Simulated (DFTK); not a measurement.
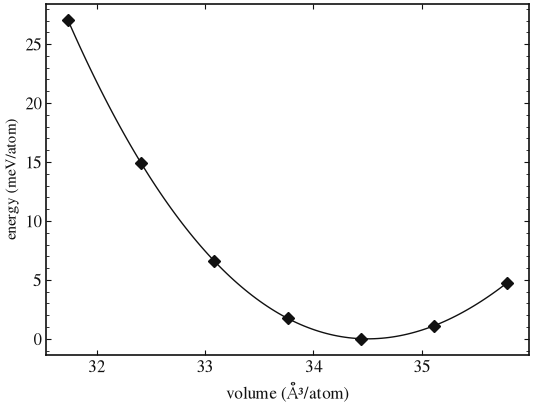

The plot gives the computed energy against volume for MgTe, space group F-43m (No. 216).

Structure:
```
CELL_PARAMETERS angstrom
0.00000 3.23200 3.23200
3.23200 0.00000 3.23200
3.23200 3.23200 0.00000
ATOMIC_POSITIONS crystal
Te 0.25000 0.25000 0.25000
Mg 0.00000 0.00000 0.00000
```

Method: plane-wave DFT, no spin polarisation; energies at scaled volumes of the given cell, shape and fractions fixed, counted from the fit's minimum, third-order Birch-Murnaghan fit (DFTK 0.8.2). Level: PBE.

```json
{"setting": "k mesh", "value": "7×7×7"}
{"setting": "occupations", "value": "Fermi–Dirac"}
{"setting": "smearing width", "value": "0.05 eV"}
{"setting": "potentials", "value": "dojo.nc.sr.pbe.v0_4_1.standard"}
{"setting": "wave cutoff", "value": "1143 eV"}
```

This calculation gives: equilibrium volume 34.50 Å³/atom and bulk modulus 33.9 GPa.

Now Te is replaced by S on all its sites, which gives MgS in the same structure. The second calculation uses k mesh 8×8×8. Predict the effect.

The equilibrium volume falls from 34.50 to 23.14 Å³/atom (−33 %) and the bulk modulus rises from 33.9 to 55.0 GPa (+62 %).

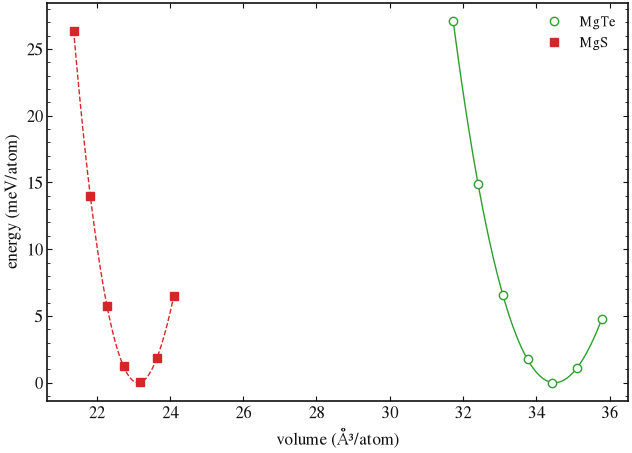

The two results together.

V0 and the bulk modulus come from third-order Birch–Murnaghan fits.

Cost: of two timed runs behind this (PBE equation of state; inputs of 2 atoms), the shorter needed 14 min of wall time and the longer 36 min, on one thread of Intel Xeon Platinum 8259CL (Skylake/Cascade Lake) or Intel Xeon Platinum 8488C (Sapphire Rapids). Launch command: `julia --threads=1 run.jl`. The hosts were shared, so the times are rough.
